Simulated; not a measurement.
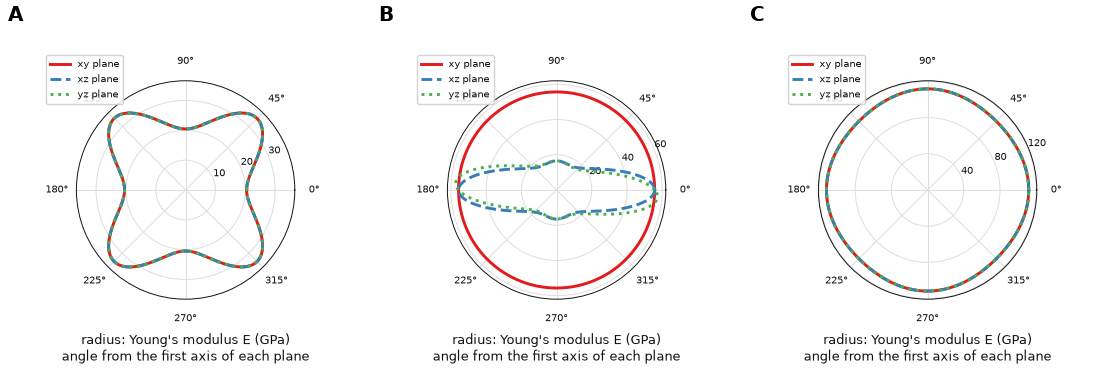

Each panel shows the Young's modulus as a function of direction in the xy, xz and yz planes for one of these solids: InSe, R3m (No. 160), 29.2 Å³/atom; MgSe, Fm-3m (No. 225), 20.2 Å³/atom; MgTe, F-43m (No. 216), 33.8 Å³/atom.

How it was computed, with an electronic-structure code: plane-wave DFT, no spin polarisation; elastic constants in Voigt order on the axes of the given cell. Level: PBEsol.

**Which panel belongs to which solid?**

A is MgTe (E along x, y, z: 20.5, 20.5, 20.5 GPa); B is InSe (E along x, y, z: 55.7, 55.7, 16.5 GPa); C is MgSe (E along x, y, z: 112, 112, 112 GPa).

Timing: 3 timed runs behind this (PBEsol elastic-constant) took 4.2 s to 15 min of wall time each, on 2 threads of Arm Neoverse V1 or Arm Neoverse V2. Shared hosts; development build.
